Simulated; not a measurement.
## Electronic structure of GaN in real space

Input file:

```
crystal:
  lattice:
    - [0.0, 2.0093330651, 2.4111996782]
    - [2.0093330651, 0.0, 2.4111996782]
    - [2.0093330651, 2.0093330651, 0.0]
  atoms:
    - { symbol: Ga, position: [0.0, 0.0, 0.0] }
    - { symbol: "N", position: [0.5, 0.5, 0.5] }
basis:
  ecutwfc: 500
kpoints:
  mp_grid: { grid: [12, 12, 12] }
hamiltonian:
  xc: r2scan
scf:
  occupations: { method: gaussian, width: 0.05 }
output:
  forces: true
  stress: true
  eigenvalues: true
  write_density: true
  write_potential: true
  elf: true
  volumetric_format: npy
```

Command:

```sh
dft run input.yaml --threads 1 --pin off --max-ram 2560MiB --backend cpu --events-out ev --progress --plain --runs-dir out
```

Below, planes, directions and counts refer to the conventional cell (a = 2.84 Å, b = 2.84 Å, c = 4.82 Å, α = 90.00°, β = 90.00°, γ = 90.00°).

Space group I4/mmm; a cell that goes back to a database of computed crystals (as listed there, or changed since), not necessarily the ambient phase; computed pressure about 3 GPa in this cell.

All numbers below come from DFT r2SCAN, scalar-relativistic, plane waves, PAW.

Core electrons are frozen (PAW), and the valence fields are smoothed inside the atomic spheres.

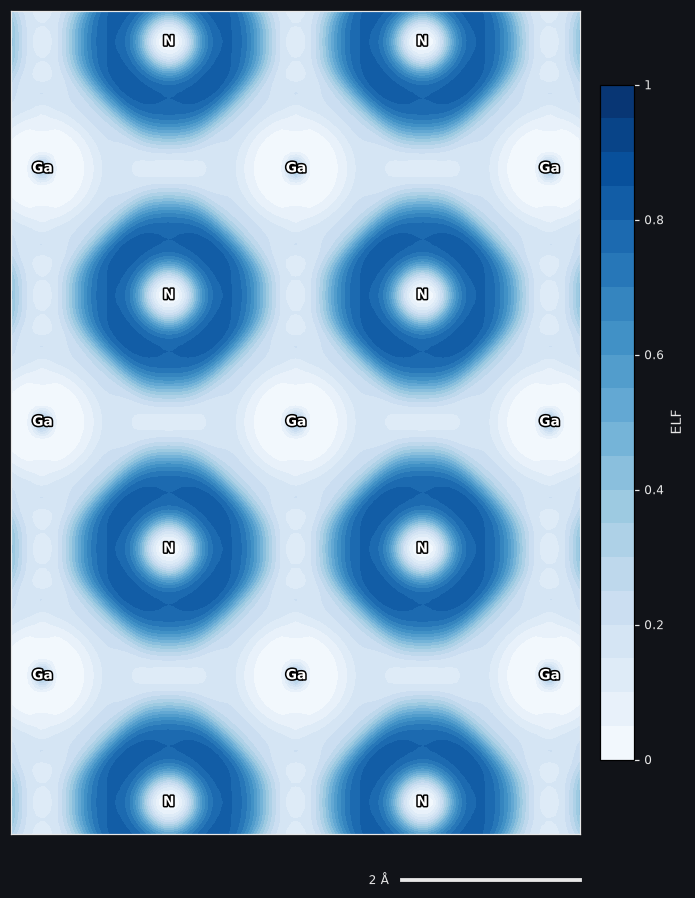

Figure 1. ELF on the (001) plane of the conventional cell.

Question: What does the map show?

Answer:
- The plane passes through Ga and N nuclei.
- Ga–N (2.01 Å): the ELF peaks at about 0.85 in the valence shell of N, 0.7 Å from its nucleus, and is about 0.40 at the midpoint.

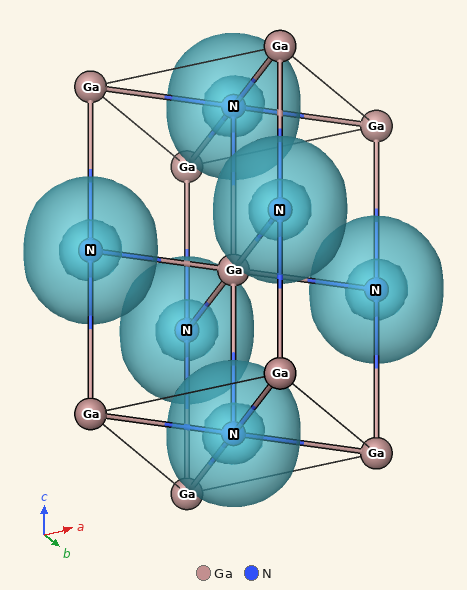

Figure 2. Isosurface of the ELF at 0.65 (cyan), seen at an oblique angle. Core shells and regions of very low density are left out. Sticks mark near contacts.

Question: Identify the bonds, lone pairs and shells in this picture.

Answer: The ELF exceeds this value in two regions wrapped around N (the valence shell of each), counted in one cell of 4 atoms. Any copies at cell faces, edges or corners count once.

Question: Does the calculation give a band gap?

Answer: It is gapped, with a Kohn–Sham gap of 0.45 eV on the k-point mesh (the band edges may lie off the mesh, which would make the gap smaller).

The r2SCAN single point behind this (2 atoms in its input) took 8 s of wall time on one thread of Intel Xeon at 2.7 GHz, with a peak memory of 0.43 GiB. The host was shared, and the program was a development build.
